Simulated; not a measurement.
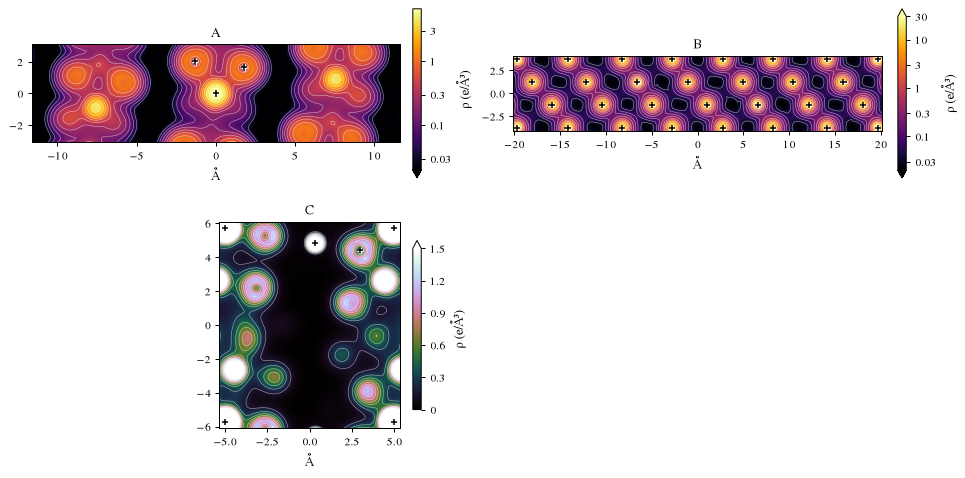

The valence pseudo-density of 3 systems, each on a plane through atoms (crosses mark nuclei in the plane).

Level of theory: DFT PBE, scalar-relativistic, plane waves, PAW.

System 1: GeSb2Te4, the (110) plane of the conventional cell. Space group R-3m; a structure from a database of computed crystals, not necessarily the ambient phase.

```xyz
21
Lattice="4.3256 0.0000 0.0000 -2.1628 3.7460 0.0000 0.0000 0.0000 39.4657" Properties=species:S:1:pos:R:3 pbc="T T T"
Ge    0.0000    0.0000    0.0000
Ge    2.1628    1.2487   13.1551
Ge    0.0000    2.4974   26.3106
Sb    0.0000    0.0000    5.5564
Sb    2.1628    1.2487   18.7119
Sb    0.0000    2.4974   31.8670
Sb    2.1628    1.2487    7.5987
Sb    0.0000    2.4974   20.7538
Sb    0.0000    0.0000   33.9093
Te    0.0000    2.4974    3.8155
Te    0.0000    0.0000   16.9706
Te    2.1628    1.2487   30.1261
Te    0.0000    2.4974    9.3396
Te    0.0000    0.0000   22.4951
Te    2.1628    1.2487   35.6502
Te    0.0000    0.0000   11.5157
Te    2.1628    1.2487   24.6708
Te    0.0000    2.4974   37.8263
Te    2.1628    1.2487    1.6394
Te    0.0000    2.4974   14.7949
Te    0.0000    0.0000   27.9500
```

System 2: LiMo13S26 (cell charge +1, with a compensating background) (cell with a defect), the (101) plane of the calculation cell. Computed without spin polarisation.

```yaml
crystal:
  lattice:
    - [1.59259, 6.43637, 7.43832]
    - [-6.37035, -1.83896, 7.43832]
    - [4.77776, -4.59741, 7.43832]
  atoms:
    - { symbol: Mo, position: [0.07661, 0.69130, 0.22987] }
    - { symbol: Mo, position: [0.99954, 0.99975, 0.99959] }
    - { symbol: Mo, position: [0.15325, 0.38407, 0.46075] }
    - { symbol: Mo, position: [0.30735, 0.76842, 0.92352] }
    - { symbol: Mo, position: [0.38385, 0.46093, 0.15330] }
    - { symbol: Mo, position: [0.53754, 0.84632, 0.61523] }
    - { symbol: Mo, position: [0.76820, 0.92370, 0.30741] }
    - { symbol: Mo, position: [0.22981, 0.07683, 0.69114] }
    - { symbol: Mo, position: [0.46070, 0.15348, 0.38391] }
    - { symbol: Mo, position: [0.61517, 0.53775, 0.84614] }
    - { symbol: Mo, position: [0.69106, 0.23004, 0.07667] }
    - { symbol: Mo, position: [0.84609, 0.61538, 0.53759] }
    - { symbol: Mo, position: [0.92346, 0.30757, 0.76822] }
    - { symbol: S, position: [0.47898, 0.09607, 0.63340] }
    - { symbol: S, position: [0.40271, 0.40294, 0.40277] }
    - { symbol: S, position: [0.55771, 0.78757, 0.86466] }
    - { symbol: S, position: [0.71003, 0.17298, 0.32574] }
    - { symbol: S, position: [0.78737, 0.86481, 0.55777] }
    - { symbol: S, position: [0.94090, 0.24876, 0.01830] }
    - { symbol: S, position: [0.17273, 0.32591, 0.71008] }
    - { symbol: S, position: [0.63334, 0.47920, 0.09589] }
    - { symbol: S, position: [0.86461, 0.55789, 0.78741] }
    - { symbol: S, position: [0.01828, 0.94113, 0.24858] }
    - { symbol: S, position: [0.09584, 0.63356, 0.47904] }
    - { symbol: S, position: [0.24853, 0.01849, 0.94097] }
    - { symbol: S, position: [0.32568, 0.71025, 0.17280] }
    - { symbol: S, position: [0.33978, 0.95511, 0.49332] }
    - { symbol: S, position: [0.26252, 0.26273, 0.26256] }
    - { symbol: S, position: [0.41728, 0.64748, 0.72497] }
    - { symbol: S, position: [0.56995, 0.03192, 0.18627] }
    - { symbol: S, position: [0.64725, 0.72515, 0.41733] }
    - { symbol: S, position: [0.80102, 0.10961, 0.87735] }
    - { symbol: S, position: [0.03172, 0.18641, 0.56999] }
    - { symbol: S, position: [0.49325, 0.34000, 0.95495] }
    - { symbol: S, position: [0.72490, 0.41750, 0.64729] }
    - { symbol: S, position: [0.87727, 0.80125, 0.10945] }
    - { symbol: S, position: [0.95489, 0.49349, 0.33982] }
    - { symbol: S, position: [0.10939, 0.87751, 0.80108] }
    - { symbol: S, position: [0.18620, 0.57017, 0.03176] }
    - { symbol: Li, position: [0.84258, 0.84357, 0.84284] }
```

System 3: MoS2, the (111) plane of the conventional cell. Space group R3m; a structure from a database of computed crystals, not necessarily the ambient phase; computed without spin polarisation.

```
Mo S
1.0
     3.18518    0.00000    0.00000
    -1.59259    2.75844    0.00000
     0.00000    0.00000   22.31496
Mo S
3 6
Direct
  0.66667 0.33333 0.33311
  0.33333 0.66667 0.66644
  0.00000 0.00000 0.99978
  0.33333 0.66667 0.06980
  0.00000 0.00000 0.40313
  0.66667 0.33333 0.73647
  0.00000 0.00000 0.26309
  0.66667 0.33333 0.59642
  0.33333 0.66667 0.92976
```

Question: Which map belongs to which system?

Answer: Panel A is system 3, MoS2: the plane holds Mo and S. Mo–S (2.41 Å): ρ at the midpoint is about 0.6 e/Å³. Panel B is system 1, GeSb2Te4: the plane holds Ge, Sb and Te. Ge–Te (2.99 Å): the density is about 0.26 e/Å³ at the midpoint. Panel C is system 2, LiMo13S26: the plane holds Mo, S and Li. Mo–S (2.42 Å): ρ at the midpoint is about 0.58 e/Å³.

Wall times, where recorded: PBE relaxation (40 atoms), 77 s on 4 threads of Intel Xeon 6975P-C (Granite Rapids); PBE cell relaxation (3 atoms), 4.6 min on one thread of Intel Xeon Platinum 8488C (Sapphire Rapids). Launch command of the longer: `dft run input.yaml --threads 1 --pin off --max-ram 2560MiB --backend cpu --events-out ev --progress --plain --runs-dir out`. Each time covers all that its run computed. The hosts were shared, so the times are rough. The program was a development build.
